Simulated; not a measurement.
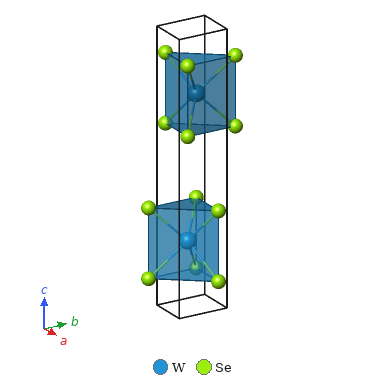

System: WSe₂, space group P-3m1 (No. 164). The picture shows the cell.

Input of the run:
```
crystal:
  lattice:
    - [3.2996318046, 0.0, 0.0]
    - [-1.6498159023, 2.8575649659, 0.0]
    - [0.0, 0.0, 13.149585336]
  atoms:
    - { symbol: W, position: [0.6666666667, 0.3333333333, 0.2501999111] }
    - { symbol: W, position: [0.3333333333, 0.6666666667, 0.7498000889] }
    - { symbol: Se, position: [0.3333333333, 0.6666666667, 0.3768527017] }
    - { symbol: Se, position: [0.6666666667, 0.3333333333, 0.8764523353] }
    - { symbol: Se, position: [0.3333333333, 0.6666666667, 0.1235476647] }
    - { symbol: Se, position: [0.6666666667, 0.3333333333, 0.6231472983] }
kpoints:
  mp_grid: { grid: [9, 9, 2] }
hamiltonian:
  xc: pbe
scf:
  occupations: { method: fixed }
dielectric: {}
```

Launched with:
```bash
dft run input.yaml --threads 4 --pin off --max-ram 5529MiB --backend cpu --events-out ev --progress --plain --runs-dir out
```

Method: Born effective charges by linear response at the zone centre, in units of the proton charge, Cartesian axes of the given cell; DFT, PBE, plane waves, PAW. Level: PBE, no spin polarisation.

- periodic directions: 3
- potentials: PAW
- wave cutoff: 420 eV
- k mesh: 9×9×2

Describe the result: the mean Born effective charge of each atom. The cases: W 1; W 2; Se 1; Se 2; Se 3; Se 4.

W 1 and W 2 share the largest size, 1.07 e, and the charges add up to 0.00 e. W 1 and W 2 are equally anisotropic; for W 1: its diagonal components run from −1.24 to −0.73 e. The Born charge xx, in e, is −1.24 for W 1, −1.24 for W 2, 0.62 for Se 1, 0.62 for Se 2, 0.62 for Se 3 and 0.62 for Se 4. The Born charge zz, in e, is −0.730 for W 1, −0.730 for W 2, 0.365 for Se 1, 0.365 for Se 2, 0.365 for Se 3 and 0.365 for Se 4.

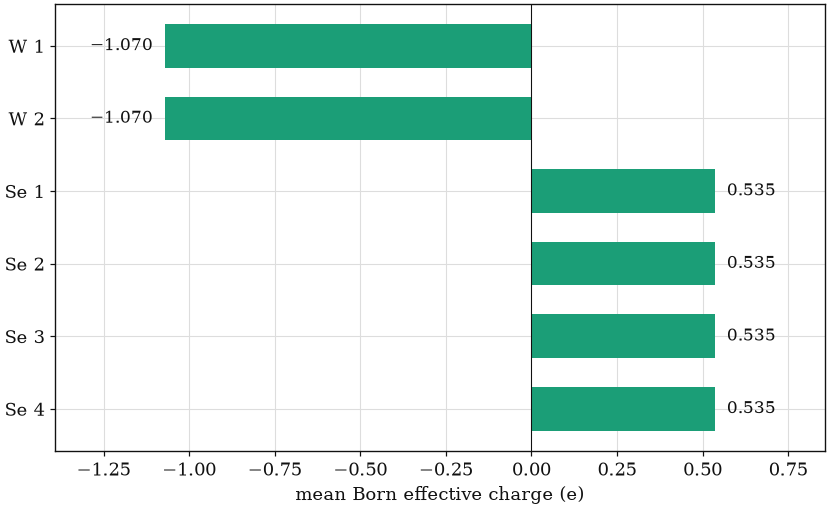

Run time: the run behind this (6 atoms in its input) took 1.8 min (wall time) on 4 threads of Arm Neoverse V2, with a peak memory of 1.7 GiB. The host was shared, and the program was a development build.
